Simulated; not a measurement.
# What a change does: single-point calculation on HfN

System: HfN (P1, 2 atoms in the cell).
Method of the first run: DFT PBE, scalar-relativistic, plane waves, PAW, no spin polarisation.

The structure derives from an entry of the Crystallography Open Database. Text and figures count atoms from 1; the logs count them from 0 in places.

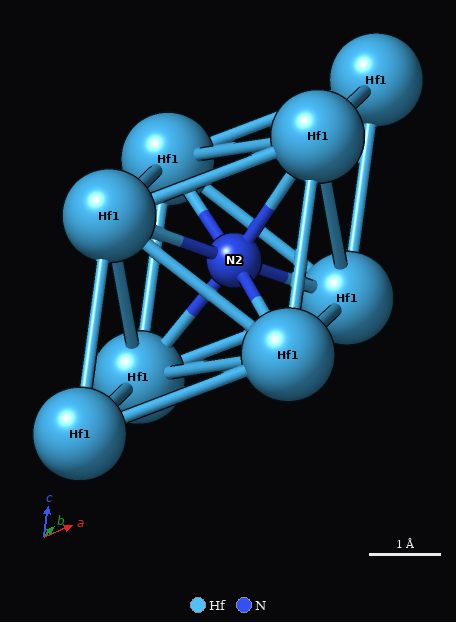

The input geometry (ball-and-stick view of the cell of the calculation, seen slightly off an axis; atoms are numbered from 1 in the order of the input). Near neighbours in the crystal (not all of them lie inside the picture): Hf has 12 Hf at 3.22 Å and 6 N at 2.19 to 2.36 Å; N has 6 Hf at 2.19 to 2.36 Å.

Input, the first run:
```yaml
crystal:
  lattice:
    - [0.0, 2.2738965622, 2.2738965622]
    - [2.2738965622, 0.0, 2.2738965622]
    - [2.2738965622, 2.2738965622, 0.0]
  atoms:
    - { symbol: Hf, position: [-0.0157964002, -0.0030309551, 0.0142898829] }
    - { symbol: "N", position: [0.5157964002, 0.5030309551, 0.4857101171] }
basis:
  ecutwfc: 420
kpoints:
  mp_grid: { grid: [12, 12, 12] }
hamiltonian:
  xc: pbe
scf:
  occupations: { method: gaussian, width: 0.15 }
output:
  forces: true
  stress: true
  eigenvalues: true
```

Launched with:
```bash
dft run input.yaml --threads 1 --pin off --max-ram 2560MiB --backend cpu --events-out ev --progress --plain --runs-dir out
```

Hardware: 1 thread of Intel Xeon (Sapphire Rapids), 192 GiB of memory available, shared host.

Output, shortened to warnings, some set-up lines, iterations and results (the first run):
```
Basis set: ecut = 420 eV, 459 PW (Γ), exchange–correlation on 48×48×48 points (8 copies of the dense FFT grid, shifted against one another)
Symmetry: 1 space group operations
k-points: 868 of 1728 (time reversal used)
Initial density: superposition of atomic densities (neutral atoms: chi_scale 0, normalization atom), corrected by the library's trained network
[...]
SCF iter   1: F=—  HF=-16108.644655 eV  |F-HF|=—  |Δ(HF+E_count)|=         —  Δρ=5.10e-3  dr2=7.49e-3  ethr=1.77e-3  ⟨swp⟩=4.7  Hψ=71042  notcnv=0
SCF iter   2: F=—  HF=-16108.642818 eV  |F-HF|=—  |Δ(HF+E_count)|=   1.84e-3  Δρ=1.36e-3  dr2=3.99e-4  ethr=2.42e-5  ⟨swp⟩=1.8  Hψ=26458  notcnv=0
SCF iter   3: F=—  HF=-16108.642708 eV  |F-HF|=—  |Δ(HF+E_count)|=   1.09e-4  Δρ=7.44e-4  dr2=8.57e-5  ethr=1.29e-6  ⟨swp⟩=2.5  Hψ=27471  notcnv=0
SCF iter   4: F=—  HF=-16108.642698 eV  |F-HF|=—  |Δ(HF+E_count)|=   9.53e-6  Δρ=3.37e-4  dr2=1.19e-5  ethr=2.77e-7  ⟨swp⟩=2.0  Hψ=30587  notcnv=0
SCF iter   5: F=—  HF=-16108.642686 eV  |F-HF|=—  |Δ(HF+E_count)|=   1.27e-5  Δρ=7.75e-5  dr2=7.23e-7  ethr=3.82e-8  ⟨swp⟩=3.0  Hψ=35096  notcnv=0
SCF iter   6: F=-16108.642686 eV  HF=-16108.642686 eV  |F-HF|=1.88e-8  |Δ(HF+E_count)|=   1.47e-7  Δρ=1.15e-5  dr2=1.90e-8  ethr=3.23e-10  ⟨swp⟩=7.0  Hψ=90405  notcnv=0
SCF 1 converged in 6 iterations: F = -16108.642686 eV  dr2 = 1.90e-8
SCF converged after 6 iterations
Free energy (F): -16108.642686 eV
Harris-Foulkes:  -16108.642686 eV  (|F-HF|=1.88e-8)
Internal energy: -16108.638025 eV  (E = F + TS)
E sigma→0 (E₀):  -16108.640355 eV
Entropy (-TS):   -0.004661 eV (-2.330 meV/atom)
Fermi energy:    23.433605 eV
--- Per-component energies (eV) ---
  E_band       = 166.795529
  E_kinetic    = 556.082326
  E_local      = -4779.168011  (includes V_loc(G=0)·N_el)
  E_nonlocal   = -1198.552244
  E_hartree    = 2264.075815
  E_xc         = -361.440078
  E_vxc        = -344.574303  (∫ρ·V_xc dr)
  E_paw        = -7054.535281  (= ΣΔE_a)
  E_vpaw       = 1404.854067  (= ΣTr[D̂ρ^β])
  E_aug_tail   = 0.000097  (compensation charges beyond the density's cutoff)
  E_ewald      = -5535.100649
  E_smearing   = -0.004661  (= −TS)
  E_closure    = -0.000000  (closes the sum)
  Σ components = -16108.642686   (vs F -16108.642686, Δ=0.00e0)
--- Forces (eV/Å), atoms counted from 1 ---
  atom   1  Hf    -0.55961064     0.07420401     0.94605564
  atom   2  N      0.55966762    -0.07421117    -0.94615393
  max |Σ_I F_I| component: 9.83e-5 eV/Å
--- Stress (GPa, compression-positive) ---
        0.917668       0.018114       0.178550
        0.018114      -0.076354      -0.024489
        0.178550      -0.024489       2.725626
  P = ⅓ Tr σ = 1.1890 GPa (11.890 kbar)
```

The input of the second run differs as follows (lines with − go, lines with + come):
```diff
-  mp_grid: { grid: [12, 12, 12] }
+  mp_grid: { grid: [8, 8, 8] }
+  initial_density: { chi_scale: 0.3 }
```

Predict how the results change.

The free energy of the second run is 9.8 meV per atom higher, which comes mainly from the change of mesh; a solver setting shouldn't move a converged energy. The pressure goes from 1.19 to 1.46 GPa. The SCF takes 10 iterations against 6. The irreducible k-points go from 868 to 260. On the same kind of shared host the second run took about 0.4 times as long. The two runs start from different initial densities, which also moves the count.

Output, shortened to warnings, some set-up lines, iterations and results (the second run):
```
Basis set: ecut = 420 eV, 459 PW (Γ), exchange–correlation on 48×48×48 points (8 copies of the dense FFT grid, shifted against one another)
Symmetry: 1 space group operations
k-points: 260 of 512 (time reversal used)
Initial density: superposition of atomic densities (chi_scale 0.3, normalization cell, long waves kept (reshape's long-wave potential 0.00 eV rms))
[...]
SCF iter   1: F=—  HF=-16114.840088 eV  |F-HF|=—  |Δ(HF+E_count)|=         —  Δρ=3.13e-1  dr2=2.71e1  ethr=3.10e-3  ⟨swp⟩=4.6  Hψ=20921  notcnv=0
SCF iter   2: F=—  HF=-16110.580741 eV  |F-HF|=—  |Δ(HF+E_count)|=    4.26e0  Δρ=1.68e-1  dr2=8.16e0  ethr=3.10e-3  ⟨swp⟩=3.5  Hψ=11813  notcnv=0  defer=71
SCF iter   3: F=—  HF=-16108.816108 eV  |F-HF|=—  |Δ(HF+E_count)|=    1.76e0  Δρ=3.27e-2  dr2=2.95e-1  ethr=3.10e-3  ⟨swp⟩=3.6  Hψ=11320  notcnv=0  defer=71
SCF iter   4: F=—  HF=-16108.648963 eV  |F-HF|=—  |Δ(HF+E_count)|=   1.67e-1  Δρ=2.32e-2  dr2=9.65e-2  ethr=9.52e-4  ⟨swp⟩=2.3  Hψ=11547  notcnv=0  defer=77
SCF iter   5: F=—  HF=-16108.629488 eV  |F-HF|=—  |Δ(HF+E_count)|=   1.95e-2  Δρ=1.06e-2  dr2=1.49e-2  ethr=3.11e-4  ⟨swp⟩=2.0  Hψ=10277  notcnv=0  defer=77
SCF iter   6: F=—  HF=-16108.623122 eV  |F-HF|=—  |Δ(HF+E_count)|=   6.37e-3  Δρ=1.50e-3  dr2=2.62e-4  ethr=4.81e-5  ⟨swp⟩=2.0  Hψ=9560  notcnv=0  defer=77
SCF iter   7: F=—  HF=-16108.623002 eV  |F-HF|=—  |Δ(HF+E_count)|=   1.20e-4  Δρ=2.85e-4  dr2=1.31e-5  ethr=8.46e-7  ⟨swp⟩=2.0  Hψ=9178  notcnv=0  defer=77
SCF iter   8: F=—  HF=-16108.623009 eV  |F-HF|=—  |Δ(HF+E_count)|=   7.57e-6  Δρ=1.20e-4  dr2=2.72e-6  ethr=4.23e-8  ⟨swp⟩=2.0  Hψ=8453  notcnv=0  defer=77
SCF iter   9: F=—  HF=-16108.623008 eV  |F-HF|=—  |Δ(HF+E_count)|=   1.94e-6  Δρ=2.77e-5  dr2=1.37e-7  ethr=8.78e-9  ⟨swp⟩=2.8  Hψ=9950  notcnv=0  defer=77
SCF iter  10: F=-16108.623008 eV  HF=-16108.623008 eV  |F-HF|=2.24e-10  |Δ(HF+E_count)|=   7.88e-9  Δρ=5.60e-6  dr2=6.01e-9  ethr=3.23e-10  ⟨swp⟩=6.7  Hψ=21794  notcnv=0
SCF 1 converged in 10 iterations: F = -16108.623008 eV  dr2 = 6.01e-9
SCF converged after 10 iterations
Free energy (F): -16108.623008 eV
Harris-Foulkes:  -16108.623008 eV  (|F-HF|=2.24e-10)
Internal energy: -16108.612285 eV  (E = F + TS)
E sigma→0 (E₀):  -16108.617646 eV
Entropy (-TS):   -0.010723 eV (-5.361 meV/atom)
Fermi energy:    23.402211 eV
--- Per-component energies (eV) ---
  E_band       = 166.737313
  E_kinetic    = 556.118744
  E_local      = -4779.081798  (includes V_loc(G=0)·N_el)
  E_nonlocal   = -1198.547579
  E_hartree    = 2263.983696
  E_xc         = -361.443415
  E_vxc        = -344.576409  (∫ρ·V_xc dr)
  E_paw        = -7054.541379  (= ΣΔE_a)
  E_vpaw       = 1404.854907  (= ΣTr[D̂ρ^β])
  E_aug_tail   = 0.000097  (compensation charges beyond the density's cutoff)
  E_ewald      = -5535.100649
  E_smearing   = -0.010723  (= −TS)
  E_closure    = -0.000000  (closes the sum)
  Σ components = -16108.623008   (vs F -16108.623008, Δ=0.00e0)
--- Forces (eV/Å), atoms counted from 1 ---
  atom   1  Hf    -0.54496189     0.06970805     0.93343839
  atom   2  N      0.54495499    -0.06970721    -0.93342673
  max |Σ_I F_I| component: 1.17e-5 eV/Å
--- Stress (GPa, compression-positive) ---
        1.242498       0.006597       0.104982
        0.006597       0.321554      -0.009285
        0.104982      -0.009285       2.829932
  P = ⅓ Tr σ = 1.4647 GPa (14.647 kbar)
```

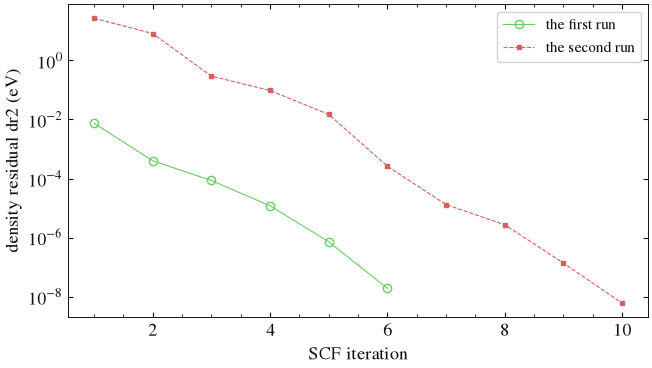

Convergence of the two runs: density residual dr2 against the SCF iteration. The first run takes 6 iterations in all, and the second run takes 10.

The two runs side by side:

| quantity | the first run | the second run |
| --- | --- | --- |
| outcome | converged | converged |
| free energy per atom (eV) | −8054.3213 | −8054.3115 |
| energy per atom, smearing taken to zero (eV) | −8054.3202 | −8054.3088 |
| gap on the mesh (eV) | 0.00 | 0.00 |
| pressure (GPa) | 1.19 | 1.46 |
| largest force (eV/Å) | 1.102 | 1.083 |
| SCF iterations | 6 | 10 |
| irreducible k-points | 868 | 260 |
| plane waves at Γ | 459 | 459 |
| wall time (shared host) | 31 s | 12 s |

For both runs: Spin–orbit coupling is left out, which matters for Hf. The cell holds an odd number of electrons but the run has no spin polarisation. For the second run: These settings are looser than, or depart from, a standard set-up, so the numbers are not reference values for this system.
